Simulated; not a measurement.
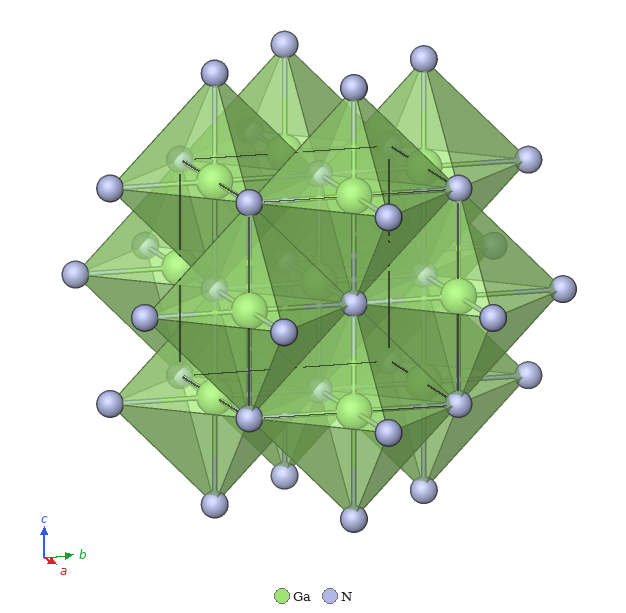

The crystal in a polyhedral representation, seen slightly off an axis. The conventional unit cell is drawn as a box. Some neighbours outside the box are added.

GaN, rock salt (NaCl type), space group Fm-3m (No. 225), a = 4.100 Å, b = 4.100 Å, c = 4.100 Å, α = 90.00°, β = 90.00°, γ = 90.00°. The model was built from a structure based on an entry of the Crystallography Open Database. The cell was then strained or its atoms displaced on purpose. It was the input of a calculation with the program.

This one geometry was computed with an electronic-structure code (DFT, plane waves, PAW) at three levels of theory: HSE06, PBE and r2SCAN. It was relaxed with r2SCAN and then strained.

### Which level gives the highest pressure at this volume, and what does that say about its equilibrium volume?

Highest: PBE (33.4 GPa), which points to the largest equilibrium volume. Lowest, with the smallest volume: HSE06 (23.5 GPa). Levels within 0.5 GPa of each other can't be told apart.

### How does the band gap change with the level of theory?

PBE: a gap of 1.19 eV, indirect; r2SCAN: a gap of 1.76 eV, indirect; HSE06: a gap of 2.56 eV, indirect.

### Collect the results in a table.

| level | cutoff (eV) | k-mesh of the run's cell | gap (eV) | pressure (GPa) |
| --- | --- | --- | --- | --- |
| HSE06 | 420 | 8×8×8 | 2.56 | 23.5 |
| PBE | 420 | 10×10×10 | 1.19 | 33.4 |
| r2SCAN | 500 | 10×10×10 | 1.76 | 24.9 |

Gaps are taken on the k-mesh, the band path or extra points of each run.

Wall times with 2 atoms in the input: PBE single point, 0.89 s; r2SCAN single point, 1.8 s; HSE06 single point, 46 s. They ran on 4 threads of Arm Neoverse N1. Launch command: `dft run input.yaml --threads 4 --pin off --max-ram 3686MiB --backend cpu --events-out ev --progress --plain --runs-dir out`. Each time covers all that its run computed. The hosts were shared, so the times are rough. The program was a development build.
